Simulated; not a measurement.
System: CaC₂, space group R-3m (No. 166).

The given structure:
```yaml
crystal:
  lattice:
    - [1.74880, 1.00967, 3.46411]
    - [-1.74880, 1.00967, 3.46411]
    - [0.00000, -2.01935, 3.46411]
  atoms:
    - { symbol: Ca, position: [0.00000, 0.00000, 0.00000] }
    - { symbol: C, position: [0.55922, 0.55922, 0.55922] }
    - { symbol: C, position: [0.44078, 0.44078, 0.44078] }
```

Calculation: infrared-active and silent optical phonons at the zone centre of an insulator with atoms at rest in the given cell, intensity summed over the level, zero macroscopic field, imaginary frequencies are negative; PAW. Level: PBEsol, no spin polarisation.

```
    setting   value
wave cutoff  420 eV
     k mesh   9×9×9
occupations   fixed
   pressure  32 GPa
```

What does the calculation give for the infrared spectrum of the zone-centre phonons?

The strongest infrared line is at 477.9 cm⁻¹, followed by 337.5 (48 % of it).

```tsv
frequency (cm⁻¹)	degeneracy	infrared ((D/Å)²/amu)
337.5	1	7.95
393.7	2	0
477.9	2	16.7
2023.8	1	0
```

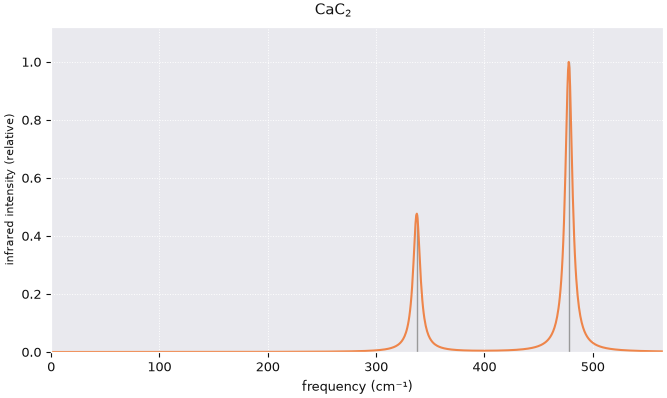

Lines are broadened by Lorentzians of 8 cm⁻¹ full width; the spectrum is scaled to its strongest line. These are zero-field (TO) frequencies; inactive modes don't show.

Note: odd k mesh can miss points on the zone edge.

Timing: the PBEsol phonon run behind this took 81 s (wall time) on one thread (processor not recorded). The program was a development build.
